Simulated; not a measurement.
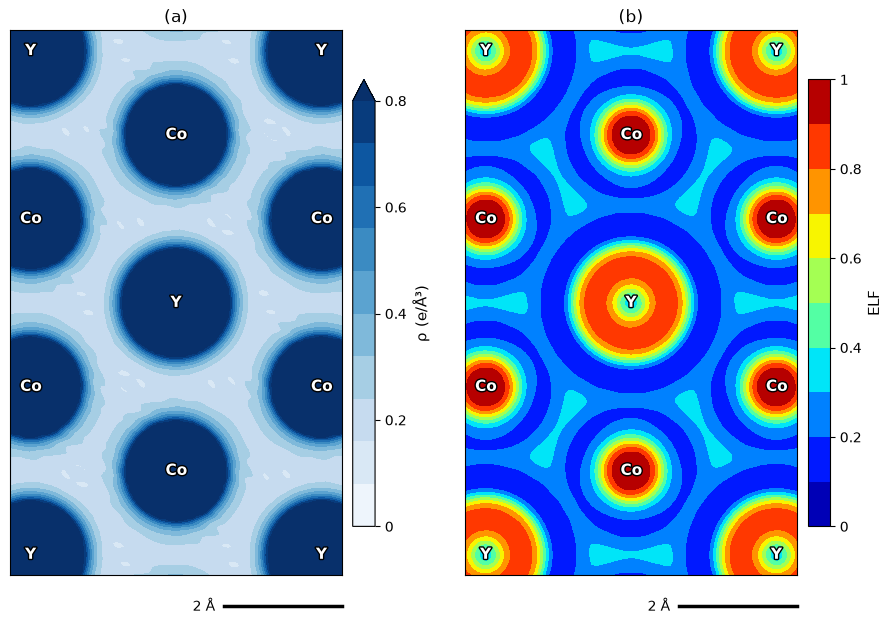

Figure. YCo₅. (a) valence electron density; (b) electron localisation function on the (001) plane of the conventional cell.

Space group P6/mmm; computed pressure about −16 GPa in this cell; computed without spin polarisation.

Level of theory: DFT PBEsol, scalar-relativistic, plane waves, PAW.

Core electrons are frozen (PAW), and the valence fields are smoothed inside the atomic spheres.

Read the bonding off the picture.

The plane passes through Y and Co nuclei.
Y–Co (2.86 Å): the density is about 0.21 e/Å³ at the midpoint; the ELF is about 0.15 at the midpoint (no shared electron pair shows on this line).
Between the atoms the lowest density in this plane is 0.14 e/Å³.
The features right at Y and Co lie inside the PAW spheres, where the map follows smoothed inner orbitals and isn't to be read closely.

Timing: the PBEsol single point behind this (6 atoms in its input) took 59 s (wall time) on 2 threads of Arm Neoverse N1, with a peak memory of 0.75 GiB. The host was shared, and the program was a development build.
